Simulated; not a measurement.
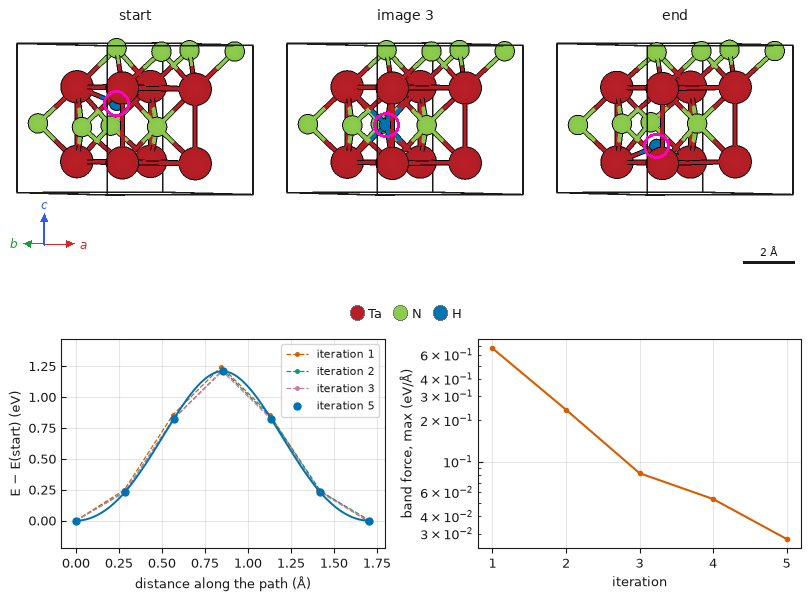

NEB run on a defect cell of composition Ta$_{8}$HN$_{8}$ (17 atoms in the cell). Images are numbered from 0 (start) to 6 (end). The plot follows the band through its iterations. Style: ball-and-stick. Shown: the simulation cell (origin moved), from a free direction. The moving atom is ringed, with any periodic copies. Bonds to atoms that aren't drawn are left out.

Theory: DFT PBE, scalar-relativistic, plane waves, PAW. Run with plane-wave cutoff 420 eV; k-point mesh 5 × 5 × 4; Gaussian smearing 0.1 eV; 5 movable images; climbing image.

Question: How did the profile develop, and is the result final?

Answer: The run is converged, with reservations. The band converged in 5 iterations. The largest component of the band force went from 0.67 to 0.027 eV/Å. The climbing image converged on the top of the path. Its curvatures weren't checked. The first iteration put the highest image at 1.25 eV. The two ends have the same energy, and the highest point, image 3, lies 1.21 eV above the start.

Limits of the set-up: the cell has an odd number of electrons but was run without spin polarisation; the periodic images lie only 5.8 Å apart, so the values are limited by the cell's size.

Run time: the PBE path search behind this (17 atoms in its input) needed 6.8 min (wall time) on 4 threads of Intel Xeon 6975P-C (Granite Rapids), with a peak memory of 3.2 GiB. The command was `dft run input.yaml --threads 4 --pin off --max-ram 10240MiB --backend cpu --events-out ev --progress --plain --runs-dir out`. The host was shared, so the time is rough. The program was a development build.
